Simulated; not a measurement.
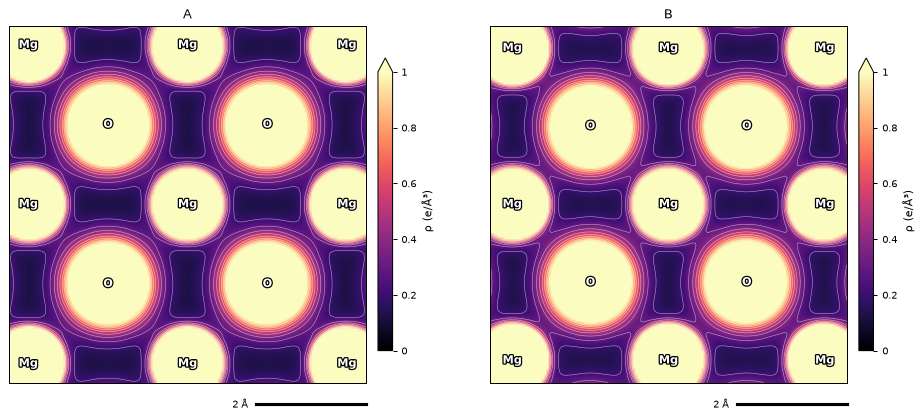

MgO. The valence electron density of two cells that differ in size, on the (011) plane of each (indices in the axes of the calculation cell), at one length scale and on one colour scale: A has 8.7 Å³ an atom and B 8.2.

All numbers below come from DFT, PBE, plane-wave PAW, default files, scalar-relativistic, frozen cores.

Core electrons are frozen (PAW), and the valence fields are smoothed inside the atomic spheres.

The larger cell:

```xyz
2
Lattice="0.0000 2.0581 2.0581 2.0581 0.0000 2.0581 2.0581 2.0581 0.0000" Properties=species:S:1:pos:R:3 pbc="T T T"
Mg    0.0000    0.0000    0.0000
O     2.0581    2.0581    2.0581
```

The smaller cell: a = 2.855 Å, b = 2.855 Å, c = 2.855 Å, α = 60.00°, β = 60.00°, γ = 60.00°.

> What does the compression do to the bonding and the properties?

From the larger cell to the smaller, Mg–O goes from 2.06 to 2.02 Å, and the density at its midpoint from 0.37 to 0.4 e/Å³; the pressure goes from 18 to 32 GPa; the Kohn–Sham gap goes from 5.4 eV to 6.1 eV.

Of two timed runs behind this (inputs of 2 atoms), the shorter needed 8.6 s of wall time and the longer 9.2 s, on one thread of Intel Xeon at 2.5 GHz (Skylake/Cascade Lake). The hosts were shared, so the times are rough. The program was a development build.
